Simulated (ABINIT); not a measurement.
# Dielectric calculation, with input and output: C (part 1 of 2)

System: C (Fd-3m, 2 atoms in the cell).
Method: Kohn-Sham DFT of a periodic cell, LDA, PseudoDojo NC SR LDA v0.4.1 standard, no spin polarisation (ABINIT 10.8.3).

The structure derives from an entry of the Crystallography Open Database.

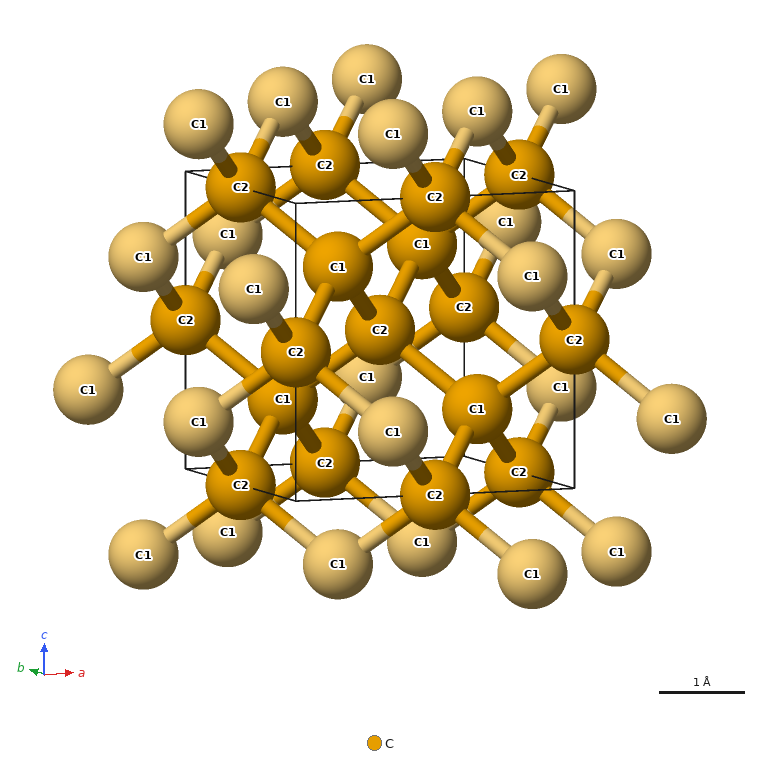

The structure as given in the input (ball-and-stick view of the cell 4 times as large as that of the calculation, set on its symmetry axes, seen slightly off an axis; neighbours outside the cell are drawn fainter; atoms are numbered from 1 in the order of the input). An atom can appear more than once, as a periodic image. Near neighbours in the periodic cell (some may lie outside the picture): C has 4 C at 1.54 Å.

## Input file
```
# Datasets
ndtset 3

# Pseudopotentials
pp_dirpath "./"
pseudos "C.upf"

# Structure
acell 3*1.0 Angstrom
rprim
     0.0000000000     1.7833700000     1.7833700000
     1.7833700000     0.0000000000     1.7833700000
     1.7833700000     1.7833700000     0.0000000000
ntypat 1
znucl 6
natom 2
typat 1 1
xred
            3/4            3/4            3/4
            1/2            1/2            1/2

# Plane-wave basis
ecut 31.0

# k points
ngkpt 6 6 6
nshiftk 4
shiftk
     0.5000000000     0.5000000000     0.5000000000
     0.5000000000     0.0000000000     0.0000000000
     0.0000000000     0.5000000000     0.0000000000
     0.0000000000     0.0000000000     0.5000000000

# Exchange and correlation
ixc 7

# Bands and occupations
nband 4
occopt 1

# SCF cycle
nstep 80
diemac 6.0

# Output
prteig 0
prtebands 0
prtwf 0
prtden 0
prtpot 0

# Dataset 1: ground state
kptopt1 1
tolvrs1 1.0e-15
prtwf1 1

# Dataset 2: derivatives of the wave functions by k
iscf2 -3
rfelfd2 2
rfdir2 1 1 1
getwfk2 1
kptopt2 2
nqpt2 1
qpt2 0.0 0.0 0.0
tolwfr2 1.0e-18
prtwf2 1

# Dataset 3: response at q = 0 to electric field
rfelfd3 3
rfdir3 1 1 1
getwfk3 1
getddk3 2
kptopt3 2
nqpt3 1
qpt3 0.0 0.0 0.0
tolvrs3 1.0e-8
```

## File mrgddb.in
```
merged_DDB
C
2
runo_DS1_DDB
runo_DS3_DDB
```

## File anaddb.abi
```
ddb_filepath "merged_DDB"
output_file "anaddb.abo"
outdata_prefix "ana"
asr 1
chneut 1
dipdip 1
dieflag 2
enunit 0
```

Run on 1 thread of Arm Neoverse V2, 24 GiB of memory available, shared host.

Launched with:
```bash
abinit run.abi > log 2>&1
mrgddb < mrgddb.in > mrgddb.log 2>&1
anaddb anaddb.abi > anaddb.log 2>&1
```

## The program's output
```
.Version 10.8.3 of ABINIT
 DATASET    1 : space group Fd -3 m (#227); Bravais cF (face-center cubic)
================================================================================
 Values of the parameters that define the memory need for DATASET  1.
     intxc =       0    ionmov =       0      iscf =       7    lmnmax =       4
     lnmax =       4     mgfft =      24  mpssoang =       2    mqgrid =    3001
     natom =       2  nloc_mem =       1    nspden =       1   nspinor =       1
    nsppol =       1      nsym =      48    n1xccc =    2501    ntypat =       1
    occopt =       1   xclevel =       1
       mpw =         639          nfft =       13824          nkpt =          28
================================================================================
================================================================================

 DATASET    2 : space group Fd -3 m (#227); Bravais cF (face-center cubic)
================================================================================
 Values of the parameters that define the memory need for DATASET  2 (RF).
     intxc =       0      iscf =      -3    lmnmax =       4     lnmax =       4
     mgfft =      24  mpssoang =       2    mqgrid =    3001     natom =       2
  nloc_mem =       1    nspden =       1   nspinor =       1    nsppol =       1
      nsym =      48    n1xccc =    2501    ntypat =       1    occopt =       1
   xclevel =       1
      nfft =       13824          nkpt =         432
================================================================================
================================================================================

 DATASET    3 : space group Fd -3 m (#227); Bravais cF (face-center cubic)
================================================================================
 Values of the parameters that define the memory need for DATASET  3 (RF).
     intxc =       0      iscf =       7    lmnmax =       4     lnmax =       4
     mgfft =      24  mpssoang =       2    mqgrid =    3001     natom =       2
  nloc_mem =       1    nspden =       1   nspinor =       1    nsppol =       1
      nsym =      48    n1xccc =    2501    ntypat =       1    occopt =       1
   xclevel =       1
      nfft =       13824          nkpt =         432
================================================================================
================================================================================

--------------------------------------------------------------------------------
------------- Echo of variables that govern the present computation ------------
--------------------------------------------------------------------------------
 -outvars: echo values of preprocessed input variables --------
            acell      1.8897261259E+00  1.8897261259E+00  1.8897261259E+00 Bohr
              amu      1.20110000E+01
           diemac      6.00000000E+00
             ecut      3.10000000E+01 Hartree
           getddk1          0
           getddk2          0
           getddk3          2
           getwfk1          0
           getwfk2          1
           getwfk3          1
             iscf1          7
             iscf2         -3
             iscf3          7
              ixc           7
           jdtset        1    2    3
                       outvar_i_n : Printing only first  50 k-points.
           kptopt1          1
           kptopt2          2
           kptopt3          2
         kptrlatt        6   -6    6     -6    6    6     -6   -6    6
          kptrlen      4.04409706E+01
            natom           2
            nband1          4
            nband2          4
            nband3          4
           ndtset           3
            ngfft          24      24      24
             nkpt1         28
             nkpt2        432
             nkpt3        432
             nqpt1          0
             nqpt2          1
             nqpt3          1
            nstep          80
             nsym          48
           ntypat           1
        optdriver1          0
        optdriver2          1
        optdriver3          1
           prtden           0
        prtebands           0
           prteig           0
            prtwf1          1
            prtwf2          1
            prtwf3          0
           rfelfd1          0
           rfelfd2          2
           rfelfd3          3
            rprim      0.0000000000E+00  1.7833700000E+00  1.7833700000E+00
                       1.7833700000E+00  0.0000000000E+00  1.7833700000E+00
                       1.7833700000E+00  1.7833700000E+00  0.0000000000E+00
           shiftk      5.00000000E-01  5.00000000E-01  5.00000000E-01
          spgroup         227
           tolvrs1     1.00000000E-15
           tolvrs2     0.00000000E+00
           tolvrs3     1.00000000E-08
           tolwfr1     0.00000000E+00
           tolwfr2     1.00000000E-18
           tolwfr3     0.00000000E+00
            typat      1  1
                       outvars : Printing only first  50 k-points.
           xangst      2.6750550000E+00  2.6750550000E+00  2.6750550000E+00
                       1.7833700000E+00  1.7833700000E+00  1.7833700000E+00
            xcart      5.0551213217E+00  5.0551213217E+00  5.0551213217E+00
                       3.3700808812E+00  3.3700808812E+00  3.3700808812E+00
             xred      7.5000000000E-01  7.5000000000E-01  7.5000000000E-01
                       5.0000000000E-01  5.0000000000E-01  5.0000000000E-01
            znucl        6.00000

================================================================================

 chkinp: Checking input parameters for consistency, jdtset=   1.

 chkinp: Checking input parameters for consistency, jdtset=   2.

 chkinp: Checking input parameters for consistency, jdtset=   3.

================================================================================
== DATASET  1 ==================================================================

--- !DatasetInfo
iteration_state: {dtset: 1, }
dimensions: {natom: 2, nkpt: 28, mband: 4, nsppol: 1, nspinor: 1, nspden: 1, mpw: 639, }
cutoff_energies: {ecut:  31.0, pawecutdg:  -1.0, }
electrons: {nelect:   8.00000000E+00, charge:   0.00000000E+00, occopt:   1.00000000E+00, tsmear:   1.00000000E-02, }
meta: {optdriver: 0, ionmov: 0, optcell: 0, iscf: 7, paral_kgb: 0, }
...

 Exchange-correlation functional for the present dataset will be:
  LDA: Perdew-Wang 92 LSD fit to Ceperley-Alder data - ixc=7
  J.P.Perdew and Y.Wang, PRB 45, 13244 (1992)

 Real(R)+Recip(G) space primitive vectors, cartesian coordinates (Bohr,Bohr^-1):
 R(1)=  0.0000000  3.3700809  3.3700809  G(1)= -0.1483644  0.1483644  0.1483644
 R(2)=  3.3700809  0.0000000  3.3700809  G(2)=  0.1483644 -0.1483644  0.1483644
 R(3)=  3.3700809  3.3700809  0.0000000  G(3)=  0.1483644  0.1483644 -0.1483644
 Unit cell volume ucvol=  7.6551017E+01 bohr^3
 Angles (23,13,12)=  6.00000000E+01  6.00000000E+01  6.00000000E+01 degrees

 getcut: wavevector=  0.0000  0.0000  0.0000  ngfft=  24  24  24
         ecut(hartree)=     31.000   => boxcut(ratio)=   2.00914

--- Pseudopotential description ------------------------------------------------
- pspini: atom type   1  psp file is ./C.upf
   6.00000   4.00000  180309                  znucl, zion, pspdat
12 -1012 1 -1 1234                            pspcod,pspxc,lmax,lloc,mmax
     nproj     2     2

   6.96164805E+01                                ecore*ucvol(ha*bohr**3)
--------------------------------------------------------------------------------

================================================================================

--- !BeginCycle
iteration_state: {dtset: 1, }
solver: {iscf: 7, nstep: 80, nline: 4, wfoptalg: 0, }
tolerances: {tolvrs: 1.00E-15, }
...

     iter   Etot(hartree)      deltaE(h)  residm     vres2
 ETOT  1  -12.047101932219    -1.205E+01 6.728E-02 3.792E+01
 ETOT  2  -12.061151463691    -1.405E-02 4.400E-05 3.422E-01
 ETOT  3  -12.061248424838    -9.696E-05 2.918E-06 1.876E-03
 ETOT  4  -12.061248758530    -3.337E-07 1.176E-07 4.295E-06
 ETOT  5  -12.061248759627    -1.097E-09 1.616E-09 3.555E-09
 ETOT  6  -12.061248759643    -1.662E-11 1.063E-10 4.695E-12
 ETOT  7  -12.061248759644    -6.555E-13 2.035E-12 7.730E-14
 ETOT  8  -12.061248759644     2.309E-13 8.830E-14 1.424E-16

 At SCF step    8       vres2   =  1.42E-16 < tolvrs=  1.00E-15 =>converged.

 Cartesian components of stress tensor (hartree/bohr^3)
  sigma(1 1)=  5.96715029E-04  sigma(3 2)=  0.00000000E+00
  sigma(2 2)=  5.96715029E-04  sigma(3 1)=  0.00000000E+00
  sigma(3 3)=  5.96715029E-04  sigma(2 1)=  0.00000000E+00

--- !ResultsGS
iteration_state: {dtset: 1, }
comment   : Summary of ground state results
lattice_vectors:
- [  0.0000000,   3.3700809,   3.3700809, ]
- [  3.3700809,   0.0000000,   3.3700809, ]
- [  3.3700809,   3.3700809,   0.0000000, ]
lattice_lengths: [   4.76601,    4.76601,    4.76601, ]
lattice_angles: [ 60.000,  60.000,  60.000, ] # degrees, (23, 13, 12)
lattice_volume:   7.6551017E+01
convergence: {deltae:  2.309E-13, res2:  1.424E-16, residm:  8.830E-14, diffor: null, }
etotal    :  -1.20612488E+01
entropy   :   0.00000000E+00
fermie    :   3.57302947E-01
cartesian_stress_tensor: # hartree/bohr^3
- [  5.96715029E-04,   0.00000000E+00,   0.00000000E+00, ]
- [  0.00000000E+00,   5.96715029E-04,   0.00000000E+00, ]
- [  0.00000000E+00,   0.00000000E+00,   5.96715029E-04, ]
pressure_GPa:  -1.7556E+01
xred      :
- [  7.5000E-01,   7.5000E-01,   7.5000E-01,  C]
- [  5.0000E-01,   5.0000E-01,   5.0000E-01,  C]
cartesian_forces: # hartree/bohr
- [ -0.00000000E+00,  -0.00000000E+00,  -0.00000000E+00, ]
- [ -0.00000000E+00,  -0.00000000E+00,  -0.00000000E+00, ]
force_length_stats: {min:   0.00000000E+00, max:   0.00000000E+00, mean:   0.00000000E+00, }
...

 Integrated electronic density in atomic spheres:
 ------------------------------------------------
 Atom  Sphere_radius  Integrated_density
    1        2.00000          4.68466478
    2        2.00000          4.68466478
================================================================================

 ----iterations are completed or convergence reached----

 Mean square residual over all n,k,spin=   13.427E-16; max=  88.298E-15
 reduced coordinates (array xred) for    2 atoms
       0.750000000000      0.750000000000      0.750000000000
       0.500000000000      0.500000000000      0.500000000000
 rms dE/dt=  0.0000E+00; max dE/dt=  0.0000E+00; dE/dt below (all hartree)
    1       0.000000000000      0.000000000000      0.000000000000
    2       0.000000000000      0.000000000000      0.000000000000

 cartesian coordinates (angstrom) at end:
    1      2.67505500000000     2.67505500000000     2.67505500000000
    2      1.78337000000000     1.78337000000000     1.78337000000000

 cartesian forces (hartree/bohr) at end:
    1     -0.00000000000000    -0.00000000000000    -0.00000000000000
    2     -0.00000000000000    -0.00000000000000    -0.00000000000000
 frms,max,avg= 0.0000000E+00 0.0000000E+00   0.000E+00  0.000E+00  0.000E+00 h/b

 cartesian forces (eV/Angstrom) at end:
    1     -0.00000000000000    -0.00000000000000    -0.00000000000000
    2     -0.00000000000000    -0.00000000000000    -0.00000000000000
 frms,max,avg= 0.0000000E+00 0.0000000E+00   0.000E+00  0.000E+00  0.000E+00 e/A
 length scales=  1.889726125908  1.889726125908  1.889726125908 bohr
              =  1.000000000000  1.000000000000  1.000000000000 angstroms
 Fermi (or HOMO) energy (hartree) =   0.35730   Average Vxc (hartree)=  -0.50417
 Eigenvalues (hartree) for nkpt=  28  k points:
 kpt#   1, nband=  4, wtk=  0.02778, kpt= -0.0833 -0.1667  0.0000 (reduced coord)
  -0.38997    0.26360    0.30603    0.33504
 prteigrs : prtvol=0 or 1, do not print more k-points.

--- !EnergyTerms
iteration_state     : {dtset: 1, }
comment             : Components of total free energy in Hartree
kinetic             :  8.50802285209167E+00
hartree             :  9.55622999802157E-01
xc                  : -4.33125748649977E+00
Ewald energy        : -1.27873442426994E+01
psp_core            :  9.09412870299240E-01
local_psp           : -4.67363621323036E+00
non_local_psp       : -6.42069539407082E-01
total_energy        : -1.20612487596435E+01
total_energy_eV     : -3.28203298607520E+02
band_energy         :  3.28293950415509E-01
...

 Cartesian components of stress tensor (hartree/bohr^3)
  sigma(1 1)=  5.96715029E-04  sigma(3 2)=  0.00000000E+00
  sigma(2 2)=  5.96715029E-04  sigma(3 1)=  0.00000000E+00
  sigma(3 3)=  5.96715029E-04  sigma(2 1)=  0.00000000E+00

-Cartesian components of stress tensor (GPa)         [Pressure= -1.7556E+01 GPa]
- sigma(1 1)=  1.75559623E+01  sigma(3 2)=  0.00000000E+00
- sigma(2 2)=  1.75559623E+01  sigma(3 1)=  0.00000000E+00
- sigma(3 3)=  1.75559623E+01  sigma(2 1)=  0.00000000E+00

================================================================================
== DATASET  2 ==================================================================

--- !DatasetInfo
iteration_state: {dtset: 2, }
dimensions: {natom: 2, nkpt: 432, mband: 4, nsppol: 1, nspinor: 1, nspden: 1, mpw: 639, }
cutoff_energies: {ecut:  31.0, pawecutdg:  -1.0, }
electrons: {nelect:   8.00000000E+00, charge:   0.00000000E+00, occopt:   1.00000000E+00, tsmear:   1.00000000E-02, }
meta: {optdriver: 1, rfelfd: 2, }
...

 mkfilename : getwfk/=0, take file _WFK from output of DATASET   1.

 Exchange-correlation functional for the present dataset will be:
  LDA: Perdew-Wang 92 LSD fit to Ceperley-Alder data - ixc=7
  J.P.Perdew and Y.Wang, PRB 45, 13244 (1992)
```
